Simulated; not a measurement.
Cell and atoms:

```xyz
4
Lattice="3.6797 -0.0078 0.0053 -1.8466 3.2376 -0.0050 0.0087 -0.0045 6.1665" Properties=species:S:1:pos:R:3 pbc="T T T"
Ga    1.7723    1.0783    3.1252
Ga   -0.0445    2.0978    0.0991
P     1.8317    0.9565    5.2607
P    -0.0249    2.1068    2.2945
```

Question: Characterise the structure given above.

Answer: Formula: GaP. Its symmetry is the lowest possible, P1. It is a distorted form of a primitive hexagonal structure, space group P6_3mc (No. 186) within 0.45 Å: wurtzite. One cell contains 2 Ga, 2 P, 4 atoms in all. The polyhedra are GaP4 tetrahedra; they share corners. Each Ga atom is coordinated by four P in a distorted tetrahedral arrangement at 2.14 to 2.41 Å. The coordination shell of P holds four Ga in a distorted tetrahedral arrangement at 2.14 to 2.41 Å. The bonds build a three-dimensional framework.

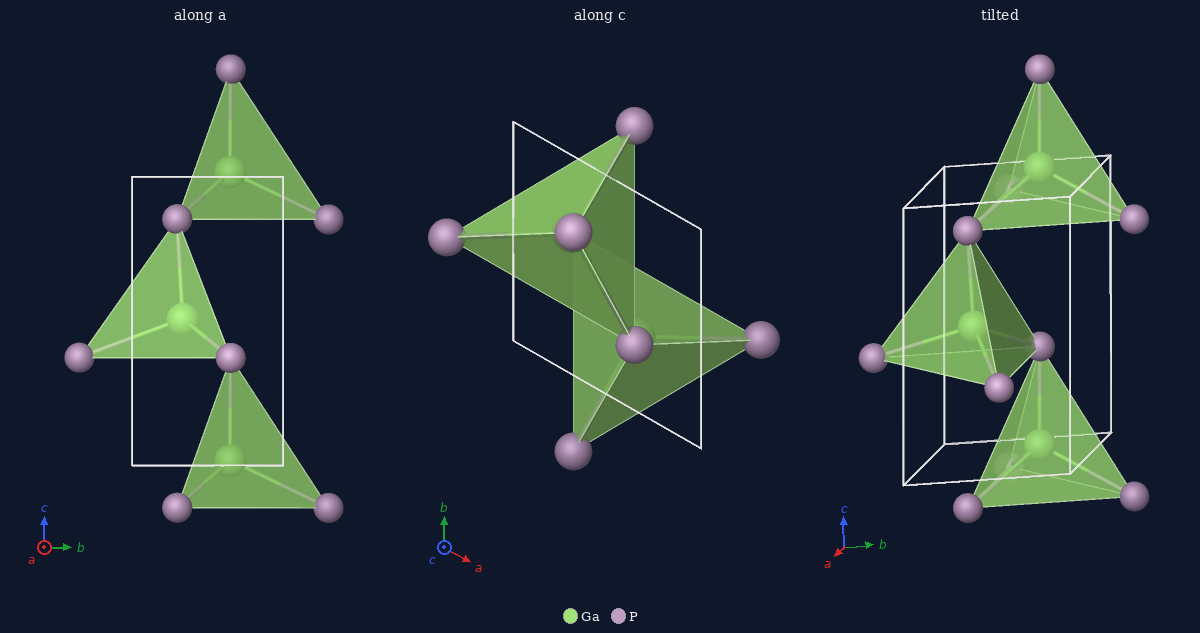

The image is a polyhedral drawing of a crystal, viewed along the a axis, along the c axis and slightly off an axis. The lines enclose the unit cell; boundary atoms appear with their images. A few atoms beyond the faces are included. Colours: gallium green, phosphorus pink.

The cell started as a structure listed in the Materials Project. The cell was then strained or its atoms displaced on purpose. The program was used for an electronic-structure calculation on it.

At this level of theory the cell isn't at rest (compressed, at 14 GPa and force components up to 3.2 eV/Å), so its distances can differ from those at equilibrium, the more so the softer the solid.

Cost: the PBE single point behind this (4 atoms in its input) took 13 s of wall time on one thread (processor not recorded). Launch command: `dft run input.yaml --threads 1 --pin off --max-ram 1331MiB --backend cpu --events-out ev --progress --plain --runs-dir out`. The program was a development build.
